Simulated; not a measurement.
**K$_{7}$Na$_{4}$Cl$_{12}$ (charge −1): nudged elastic band (part 2 of 3)**

K$_{7}$Na$_{4}$Cl$_{12}$ (defect cell, 23 atoms in the cell, total charge −1); DFT PBEsol, scalar-relativistic, plane waves, PAW, no spin polarisation; cutoff 420 eV, 3×3×2 k-mesh, Gaussian smearing of 0.05 eV. The structure derives from a Materials Project entry. It belongs to a series of runs on one base structure; here: band between the two ends.

Geometry of the input (Å; fractional positions):
```
8.5028  0.0000  0.0000
-4.2514  7.3637  0.0000
0.0000  0.0000  10.5135
K  0.1660  0.8330  0.6776
K  0.6670  0.3340  0.6776
K  0.6670  0.8330  0.6776
K  0.3313  0.1687  0.3287
K  0.3313  0.6625  0.3287
K  0.8375  0.1687  0.3287
K  0.8333  0.6667  0.3176
Na 0.0042  0.0084  -0.0074
Na 0.0042  0.4958  -0.0074
Na 0.5000  0.0000  -0.0004
Na 0.4916  0.4958  -0.0074
Cl 0.1667  0.3333  0.1461
Cl 0.1683  0.8341  0.1461
Cl 0.6659  0.3317  0.1461
Cl 0.6659  0.8341  0.1461
Cl 0.3387  0.1613  0.8618
Cl 0.3387  0.6773  0.8618
Cl 0.8227  0.1613  0.8618
Cl 0.8333  0.6667  0.8581
Cl -0.0062  -0.0125  0.4935
Cl -0.0062  0.5062  0.4935
Cl 0.5000  0.0000  0.4997
Cl 0.5125  0.5062  0.4935
```

### What the program printed, continued
```
NEB image 4
SCF 21 converged in 6 iterations: F = -29284.276464 eV  dr2 = 2.59e-8
NEB image 5
SCF 22 converged in 6 iterations: F = -29284.624492 eV  dr2 = 1.24e-8
NEB iter   4: max|band force component| = 1.346e-1 eV/Å  barrier→ = 0.6993 eV  barrier← = 0.6993 eV  CI = image 3  Δτ_max = 0.0593 Å  (30 SCF iters)
NEB image 1
preconditioner: auto → Resta (q_TF=auto, 2.206 Å⁻¹)  ε∞=2.6  [insulator: Δε(μ)=4.857 eV  Ē_g=13.431 eV  σ=0.050 eV  W_gap=1.00  n_scr=108 (ndim 8)  ℏωp=17.0 eV  f_vac=0.088  D(μ)=0.00/eV (n_scr^D=0)  ε∞_Penn≈2.6]
SCF 23 converged in 5 iterations: F = -29284.623091 eV  dr2 = 7.39e-8
NEB image 2
preconditioner: auto → Resta (q_TF=auto, 2.206 Å⁻¹)  ε∞=2.6  [insulator: Δε(μ)=4.789 eV  Ē_g=13.414 eV  σ=0.050 eV  W_gap=1.00  n_scr=108 (ndim 8)  ℏωp=17.0 eV  f_vac=0.091  D(μ)=0.00/eV (n_scr^D=0)  ε∞_Penn≈2.6]
SCF 24 converged in 6 iterations: F = -29284.278182 eV  dr2 = 5.92e-9
NEB image 3
preconditioner: auto → Resta (q_TF=auto, 2.206 Å⁻¹)  ε∞=2.6  [insulator: Δε(μ)=4.748 eV  Ē_g=13.405 eV  σ=0.050 eV  W_gap=1.00  n_scr=108 (ndim 8)  ℏωp=17.0 eV  f_vac=0.091  D(μ)=0.00/eV (n_scr^D=0)  ε∞_Penn≈2.6]
SCF 25 converged in 6 iterations: F = -29284.099789 eV  dr2 = 1.22e-8
NEB image 4
SCF 26 converged in 6 iterations: F = -29284.278182 eV  dr2 = 5.92e-9
NEB image 5
iter 1 solved again at ethr=3.48e-6 eV; its pass at ethr=3.10e-3 eV (dr2=6.40e-3 eV) is discarded
SCF iter   1: F=—  HF=-29284.625950 eV  |F-HF|=—  |Δ(HF+E_count)|=         —  Δρ=8.35e-4  dr2=7.35e-3  ethr=3.48e-6  ⟨swp⟩=2.4  Hψ=4137  notcnv=0
SCF iter   2: F=—  HF=-29284.623726 eV  |F-HF|=—  |Δ(HF+E_count)|=   2.22e-3  Δρ=2.88e-4  dr2=5.94e-4  ethr=3.48e-6  ⟨swp⟩=2.2  Hψ=1718  notcnv=0
SCF iter   3: F=—  HF=-29284.623573 eV  |F-HF|=—  |Δ(HF+E_count)|=   1.53e-4  Δρ=9.31e-5  dr2=3.77e-5  ethr=3.23e-7  ⟨swp⟩=2.0  Hψ=1852  notcnv=0
SCF iter   4: F=—  HF=-29284.623090 eV  |F-HF|=—  |Δ(HF+E_count)|=   4.82e-4  Δρ=9.44e-6  dr2=8.17e-7  ethr=2.05e-8  ⟨swp⟩=2.0  Hψ=1645  notcnv=0
SCF iter   5: F=-29284.623091 eV  HF=-29284.623091 eV  |F-HF|=2.56e-8  |Δ(HF+E_count)|=   5.22e-7  Δρ=3.03e-6  dr2=7.40e-8  ethr=5.43e-11  ⟨swp⟩=4.0  Hψ=3614  notcnv=0
SCF 27 converged in 5 iterations: F = -29284.623091 eV  dr2 = 7.40e-8
NEB image 1
NSCF: frozen V_eff on 10 k-points
NEB image 2
NSCF: frozen V_eff on 10 k-points
NEB image 4
NSCF: frozen V_eff on 10 k-points
NEB image 5
NSCF: frozen V_eff on 10 k-points
NEB image 3
NSCF: frozen V_eff on 10 k-points
the band table was solved once a step of the walk had ended and its energy, with any forces and stress, was formed, with the checks that follow a solve (5338 applications of the Hamiltonian). They found nothing against the state; the energy, forces and stress were not computed again (output.eigenvalues in the input reference)
NEB iter   5: max|band force component| = 3.339e-2 eV/Å  barrier→ = 0.6876 eV  barrier← = 0.6876 eV  CI = image 3  Δτ_max = 0.0000 Å  (28 SCF iters)
```

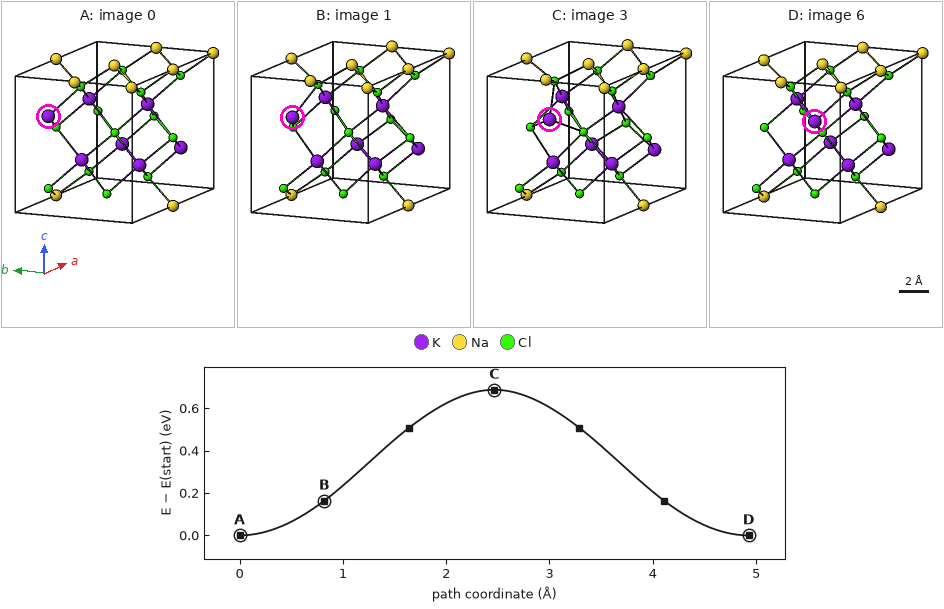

*Images of the last band (counted from 0; ball-and-stick, simulation cell, seen at an oblique angle), with the moving atom and its periodic copies ringed, above the energy along the path; the line is a cubic interpolation that uses the forces.*

The highest image is number 3, 0.688 eV above the start and 0.688 eV above the end (the climbing image); start and end have the same energy. The path is 4.93 Å long, and K1 moves most (4.25 Å). The band converged in 5 iterations.

```
SCF converged after 6 iterations
Free energy (F): -29284.099789 eV
Harris-Foulkes:  -29284.099789 eV  (|F-HF|=2.08e-8)
Internal energy: -29284.099789 eV  (E = F + TS)
E sigma→0 (E₀):  -29284.099789 eV
Fermi energy:    3.265635 eV
--- Per-component energies (eV) ---
  E_band       = -1928.654286
  E_kinetic    = 4209.805314
  E_local      = -13192.986051  (includes V_loc(G=0)·N_el)
  E_nonlocal   = 906.424625
  E_hartree    = 4648.770395
  E_xc         = -2373.554857
  E_vxc        = -2818.903263  (∫ρ·V_xc dr)
  E_paw        = -14049.313112  (= ΣΔE_a)
  E_vpaw       = -330.538468  (= ΣTr[D̂ρ^β])
  E_aug_tail   = 0.000991  (compensation charges beyond the density's cutoff)
  E_ewald      = -9435.162251
  E_core_change = 1.915156  (= ΣΔE_core)
  E_smearing   = -0.000000  (= −TS)
  E_closure    = 0.000000  (closes the sum)
  E_deformation_potential = -9.652748  (in the stress; not in F)
  Σ components = -29284.099789   (vs F -29284.099789, Δ=0.00e0)
--- Forces (eV/Å), atoms counted from 1 ---
  atom   1  K      0.03339222     0.01927908     0.00102114
  atom   2  K      0.02293303     0.01324074    -0.01313578
  atom   3  K     -0.01110855    -0.00641391     0.02688764
  atom   4  K     -0.00078727    -0.00045468    -0.00715678
  atom   5  K     -0.00271043    -0.00156429     0.00504429
  atom   6  K      0.01021260    -0.00061894    -0.00433907
  atom   7  K      0.00457051     0.00915406    -0.00433883
  atom   8  Na     0.01512163     0.00873034     0.00663614
  atom   9  Na     0.00071736     0.00041422    -0.01326287
  atom  10  Na    -0.00697129    -0.00267613    -0.01316231
  atom  11  Na    -0.00580343    -0.00469936    -0.01316276
  atom  12  Cl    -0.00224133     0.00049306     0.00060643
  atom  13  Cl    -0.00069398    -0.00218779     0.00060627
  atom  14  Cl     0.00025390     0.00014691     0.00229069
  atom  15  Cl    -0.00075173    -0.00043436    -0.01603296
  atom  16  Cl    -0.01516052    -0.00875279     0.01854482
  atom  17  Cl     0.02526623     0.01458714     0.02609274
  atom  18  Cl     0.00182085    -0.01807506    -0.00262493
  atom  19  Cl    -0.01474278     0.01061453    -0.00262441
  atom  20  Cl     0.00567444     0.00327633    -0.00134207
  atom  21  Cl    -0.02586607    -0.01493398     0.00564289
  atom  22  Cl    -0.01753429    -0.00786474    -0.00109213
  atom  23  Cl    -0.01557856    -0.01125283    -0.00109240
  max |Σ_I F_I| component: 1.25e-5 eV/Å
--- Band table (eV; the first three rows and the last of 10) ---
  k-point 0: bands = ["-48.2185", "-48.1616", "-47.9703", "-47.9701", "-26.7737", "-26.5907", "-26.5102", "-26.4873", "-26.4509", "-26.2500", "-26.2400", "-20.3215", "-20.2930", "-20.2893", "-20.2571", "-20.2346", "-20.2338", "-20.0754", "-20.0734", "-20.0544", "-20.0517", "-20.0473", "-20.0360", "-11.9667", "-11.8405", "-11.7400", "-11.7133", "-11.6698", "-11.6079", "-11.5520", "-11.5458", "-11.4817", "-11.4148", "-11.2312", "-11.1639", "-10.3787", "-10.3436", "-10.1869", "-10.1707", "-10.1420", "-10.1285", "-10.0908", "-10.0761", "-10.0725", "-10.0238", "-10.0191", "-9.9722", "-9.9562", "-9.9428", "-9.9067", "-9.8876", "-9.8169", "-9.7850", "-9.7802", "-9.6090", "-9.5672", "-0.8300", "-0.8210", "-0.7969", "-0.6544", "-0.5970", "-0.5182", "-0.4639", "-0.4480", "-0.2917", "-0.1884", "-0.1626", "-0.0076", "0.0151", "0.0649", "0.0933", "0.1082", "0.1160", "0.2529", "0.2543", "0.3015", "0.3129", "0.3515", "0.3610", "0.3710", "0.4042", "0.4177", "0.4317", "0.4627", "0.5111", "0.5945", "0.7164", "0.7495", "0.7573", "0.7791", "0.8589", "0.8908", "5.6405", "7.3230", "7.3549", "7.4576", "7.5141", "7.6435", "7.9790", "8.1376", "8.1601", "8.2934", "8.3092", "8.3829", "8.4225", "8.4339", "8.6020", "8.7445", "8.8834", "8.9228", "9.0807", "9.3568", "9.4573", "9.4842", "9.5262"]
  k-point 1: bands = ["-48.2185", "-48.1616", "-47.9703", "-47.9701", "-26.7737", "-26.5907", "-26.5102", "-26.4873", "-26.4509", "-26.2500", "-26.2400", "-20.3215", "-20.2930", "-20.2893", "-20.2571", "-20.2346", "-20.2338", "-20.0754", "-20.0734", "-20.0544", "-20.0517", "-20.0473", "-20.0360", "-11.9276", "-11.8607", "-11.7514", "-11.7367", "-11.7182", "-11.6139", "-11.5283", "-11.5011", "-11.4583", "-11.4283", "-11.2302", "-11.1662", "-10.3782", "-10.3436", "-10.1968", "-10.1710", "-10.1396", "-10.1331", "-10.0893", "-10.0762", "-10.0720", "-10.0236", "-10.0225", "-9.9724", "-9.9586", "-9.9421", "-9.9088", "-9.8879", "-9.8170", "-9.7842", "-9.7806", "-9.6075", "-9.5576", "-0.8800", "-0.8696", "-0.8434", "-0.7614", "-0.5931", "-0.5283", "-0.4604", "-0.3069", "-0.1405", "-0.1336", "-0.0325", "0.0241", "0.0732", "0.0980", "0.1004", "0.1117", "0.1409", "0.2048", "0.2179", "0.2495", "0.2591", "0.3226", "0.3593", "0.3749", "0.4076", "0.4175", "0.4481", "0.4662", "0.5100", "0.5766", "0.6255", "0.7229", "0.7556", "0.7749", "0.8125", "0.8509", "6.2268", "6.3945", "7.4381", "7.5267", "7.5362", "7.8632", "7.9343", "8.0312", "8.0628", "8.1711", "8.2899", "8.3518", "8.5380", "8.5591", "8.7306", "8.8000", "8.9887", "8.9894", "9.0829", "9.1871", "9.2476", "9.5045", "9.6426"]
  k-point 2: bands = ["-48.2185", "-48.1616", "-47.9702", "-47.9701", "-26.7737", "-26.5906", "-26.5103", "-26.4872", "-26.4511", "-26.2486", "-26.2414", "-20.3215", "-20.2929", "-20.2890", "-20.2571", "-20.2348", "-20.2338", "-20.0750", "-20.0738", "-20.0537", "-20.0523", "-20.0452", "-20.0384", "-11.9252", "-11.8156", "-11.7363", "-11.7122", "-11.6874", "-11.6342", "-11.5653", "-11.5281", "-11.5030", "-11.4344", "-11.2504", "-11.1659", "-10.3786", "-10.3441", "-10.1775", "-10.1633", "-10.1438", "-10.1210", "-10.0919", "-10.0696", "-10.0474", "-10.0335", "-10.0017", "-9.9737", "-9.9639", "-9.9551", "-9.9250", "-9.8372", "-9.8089", "-9.7864", "-9.7780", "-9.6263", "-9.6026", "-0.7145", "-0.7044", "-0.6462", "-0.6032", "-0.5316", "-0.4580", "-0.4168", "-0.3340", "-0.2803", "-0.2156", "-0.1426", "-0.1210", "-0.0677", "0.0477", "0.0835", "0.1055", "0.1354", "0.1429", "0.1857", "0.2272", "0.2551", "0.2771", "0.3431", "0.3556", "0.3787", "0.4003", "0.4134", "0.4333", "0.4738", "0.5802", "0.6181", "0.6819", "0.7107", "0.7708", "0.7981", "0.8699", "6.2711", "7.4272", "7.6498", "7.7024", "7.8417", "7.8936", "7.9837", "8.1085", "8.2225", "8.3020", "8.3751", "8.4390", "8.5446", "8.6145", "8.7352", "8.8222", "8.9105", "9.0322", "9.0909", "9.2010", "9.2852", "9.4628", "9.5438"]
  k-point 9: bands = ["-48.2185", "-48.1616", "-47.9702", "-47.9701", "-26.7737", "-26.5906", "-26.5103", "-26.4872", "-26.4511", "-26.2486", "-26.2414", "-20.3215", "-20.2929", "-20.2890", "-20.2571", "-20.2348", "-20.2338", "-20.0750", "-20.0738", "-20.0537", "-20.0523", "-20.0452", "-20.0384", "-11.9073", "-11.8250", "-11.7584", "-11.7176", "-11.6876", "-11.6358", "-11.5532", "-11.5233", "-11.4939", "-11.4376", "-11.2496", "-11.1671", "-10.3784", "-10.3441", "-10.1826", "-10.1639", "-10.1426", "-10.1195", "-10.0922", "-10.0688", "-10.0480", "-10.0328", "-10.0017", "-9.9737", "-9.9650", "-9.9533", "-9.9258", "-9.8382", "-9.8087", "-9.7875", "-9.7789", "-9.6268", "-9.5982", "-0.7593", "-0.7234", "-0.6643", "-0.6278", "-0.5232", "-0.4779", "-0.4196", "-0.2629", "-0.1845", "-0.1321", "-0.1141", "-0.0998", "-0.0478", "-0.0042", "0.0373", "0.0663", "0.1118", "0.1522", "0.1785", "0.2163", "0.2358", "0.2783", "0.3061", "0.3431", "0.3782", "0.3937", "0.4216", "0.4710", "0.4878", "0.5856", "0.6444", "0.6657", "0.7080", "0.7692", "0.8068", "0.8305", "6.7138", "6.8513", "7.5396", "7.6898", "7.7664", "7.9257", "8.0164", "8.1188", "8.1811", "8.2870", "8.3579", "8.4703", "8.5030", "8.6608", "8.7187", "8.8317", "8.8908", "9.0965", "9.2078", "9.2874", "9.3856", "9.4302", "9.5718"]
this run last wrote the band of iteration 5 to [file]
```

Cost: the PBEsol path search behind this (23 atoms in its input) took 14 min on 4 threads of Arm Neoverse V1, with a peak memory of 4.4 GiB. Launch command: `dft run input.yaml --threads 4 --pin off --max-ram 9216MiB --backend cpu --events-out ev --progress --plain --runs-dir out`. The host was shared with other jobs. The program was a development build.
